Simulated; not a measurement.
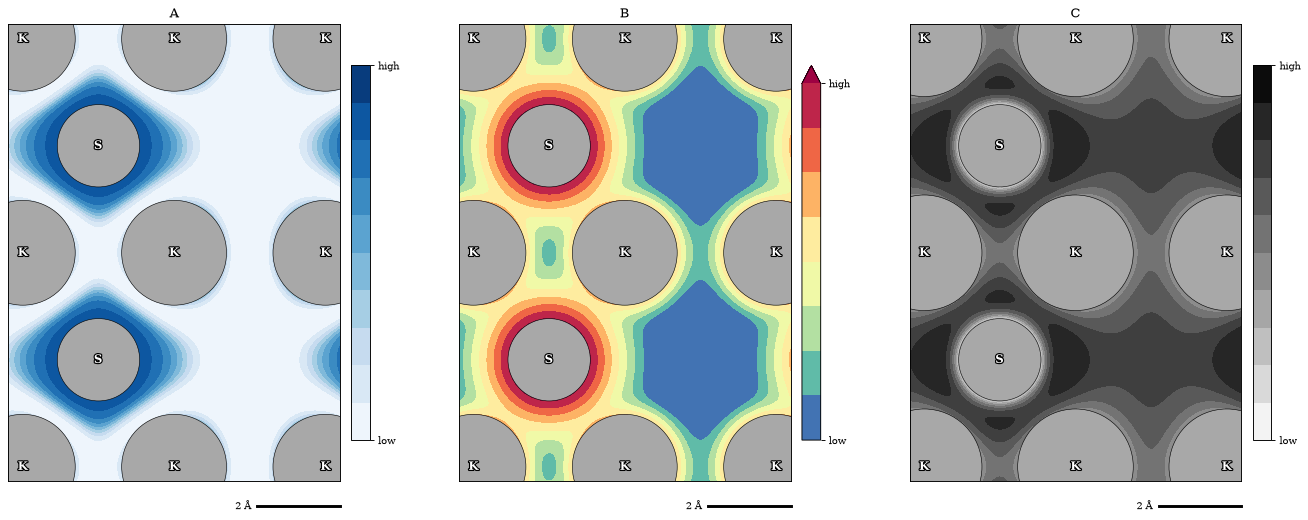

K2S: 3 fields on the (110) plane of the conventional cell, with unlabelled colour scales. Grey discs cover the atomic cores.

Space group Fm-3m; a cell that goes back to a database of computed crystals (as listed there, or changed since), not necessarily the ambient phase; started from the database structure prototype, which need not be the ambient phase.

All numbers below come from DFT, PBEsol, plane waves, PAW.

Question: Match the panels to the quantities (electron localisation function, electrostatic potential energy of an electron and valence pseudo-density).

Answer: Panel A: electron localisation function. Panel B: valence pseudo-density. Panel C: electrostatic potential energy of an electron (low next to the atoms, rising into the space between them). From the grid: K–S (3.17 Å): ρ is about 0.11 e/Å³ halfway; the ELF peaks at about 0.85 in the valence shell of S, 0.9 Å from its nucleus, and drops to about 0.05 between the two atoms; a closed-shell, largely ionic contact.

Time and hardware: the PBEsol relaxation behind this (3 atoms in its input) needed 2.1 s (wall time) on 2 threads of AMD EPYC 7R13 (Zen 3), with a peak memory of 0.49 GiB. The host was shared, so the time is rough. The program was a development build.
